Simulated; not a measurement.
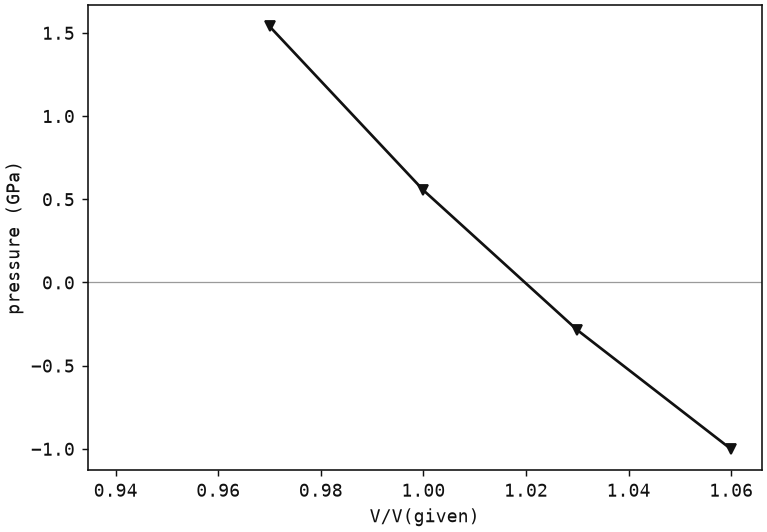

The plot gives the computed pressure against V/V(given) for LiBr, space group Fm-3m (No. 225).

Cell as given: a = 3.850 Å, b = 3.850 Å, c = 3.850 Å, α = 60.00°, β = 60.00°, γ = 60.00°; 2 atoms.

How it was computed, with an electronic-structure code: periodic Kohn-Sham DFT of a crystal at fixed atoms, scaled to the stated factor times the given cell; pressure positive in compression. Level: r2SCAN.

- method: frozen-core PAW
- relativity: scalar
- k mesh: 10×10×10
- occupations: Fermi–Dirac
- smearing width: 0.03 eV
- wave cutoff: 500 eV
- PAW set: soft_2

V(given) is 20.18 Å³/atom.

The point at V/V(given) 0.941 is left out of the plot. What does the calculation give there?

```
V/V(given)  pressure (GPa)
     0.941           2.675
```

Limits of the calculation: PAW files made with PBE.

Timing: 5 timed runs behind this (inputs of 2 atoms) needed 4 to 13 s of wall time each (median 4.2 s), on one thread of Arm Neoverse V2. The hosts were shared, and the program was a development build.
